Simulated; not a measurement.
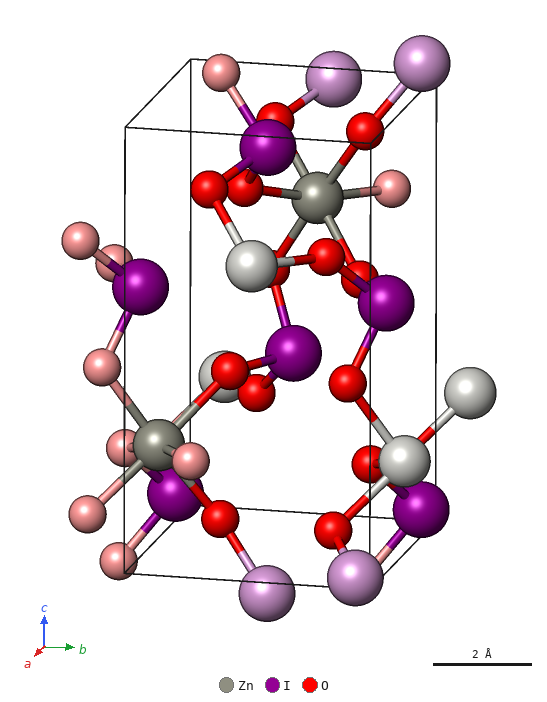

View slightly off an axis, drawn as a ball-and-stick model. The wireframe shows the conventional unit cell. Bonds that leave the box are completed with the atoms at their other ends, in fainter colours.

ZnI₂O₆, space group P2_1 (No. 4), a = 5.494 Å, b = 5.173 Å, c = 9.419 Å, α = 90.00°, β = 90.46°, γ = 90.00°. The initial geometry was a structure listed in the Materials Project. Earlier steps of the study may have refined or changed the cell and positions. It was run through an electronic-structure code as a DFT input.

This one geometry was computed with an electronic-structure code (DFT, plane waves, PAW) at five levels of theory: PBE with spin-orbit coupling, HSE06, PBE, PBE0 and r2SCAN. It was relaxed beforehand with r2SCAN.

Which level gives the highest pressure at this volume, and what does that say about its equilibrium volume?

Highest: PBE with spin-orbit coupling (5.4 GPa) and PBE (5.3 GPa), which points to the largest equilibrium volume. Lowest, with the smallest volume: HSE06 (-1.2 GPa) and PBE0 (-1.3 GPa). Levels within 0.5 GPa of each other can't be told apart.

How does the band gap change with the level of theory?

PBE with spin-orbit coupling: a gap of 3.26 eV, indirect, though the smallest direct gap is only 6 meV larger; PBE: a gap of 3.32 eV, indirect; r2SCAN: a gap of 3.71 eV, indirect; HSE06: a gap of 4.74 eV, indirect; PBE0: a gap of 5.49 eV, indirect.

Collect the results in a table.

| level | cutoff (eV) | k-mesh of the run's cell | gap (eV) | pressure (GPa) |
| --- | --- | --- | --- | --- |
| PBE with spin-orbit coupling | 420 | 6×6×4 | 3.26 | 5.4 |
| HSE06 | 420 | 4×4×2 | 4.74 | -1.2 |
| PBE | 420 | 6×6×4 | 3.32 | 5.3 |
| PBE0 | 420 | 4×4×2 | 5.49 | -1.3 |
| r2SCAN | 500 | 6×6×4 | 3.71 | 0.0 |

Gaps are taken on the k-mesh, the band path or extra points of each run.

Cost: 5 timed runs behind this (inputs of 18 atoms) needed 17 s to 4.1 min of wall time each (median 52 s), on one NVIDIA H100 GPU, with 2 threads of AMD EPYC 7R13 (Zen 3). For example: PBE band structure, 17 s; r2SCAN single point, 41 s; HSE06 single point, 3.3 min; PBE0 single point, 4.1 min. This isn't a like-for-like benchmark. The hosts were shared, and the program was a development build.
